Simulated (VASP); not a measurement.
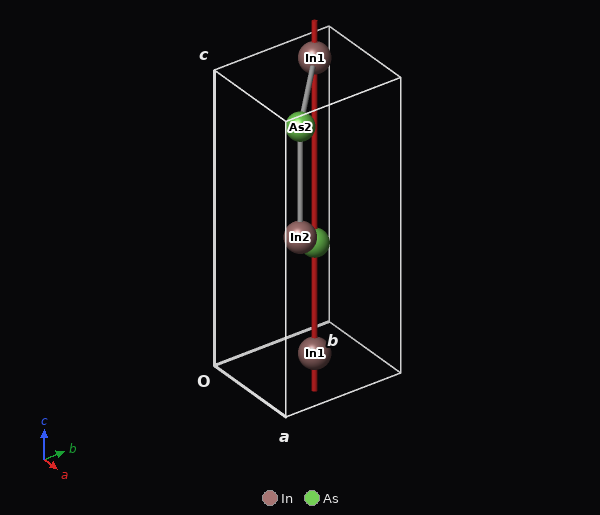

Crystal: InAs, coordinates from a relaxation with VASP Kohn-Sham DFT of a periodic cell, rev-vdW-DF2, VASP PAW PBE potentials, recommended (VASP 6.6.1). The coloured rod is the axis of a symmetry operation of the crystal. The drawing is computed from the coordinates (standard cell, symmetry found to 0.002 Å).

a = 4.340 Å, b = 4.340 Å, c = 7.138 Å, α = 90.00°, β = 90.00°, γ = 120.00°.

```csv
atom,x,y,z
In1,0.3333,0.6667,0.0007
In2,0.6667,0.3333,0.5007
As1,0.3333,0.6667,0.3748
As2,0.6667,0.3333,0.8748
```

Take the operation x, y, z → −x+y, −x+1, z.

What kind of operation is it, and where does it lie?

It is a 3-fold rotation, about the line along [0 0 1] through (1/3, 2/3, 1/2).

Onto which atom does it carry each atom (up to whole multiples of a, b and c)?

In1 → In1, In2 → In2, As1 → As1, As2 → As2.

The rev-vdW-DF2 cell relaxation behind this (4 atoms in its input) took 7 min (wall time) on one MPI rank of Intel Xeon Platinum 8488C (Sapphire Rapids). Launch command: `mpirun -np 1 vasp_std > vasp.out`. The host was shared, so the time is rough.
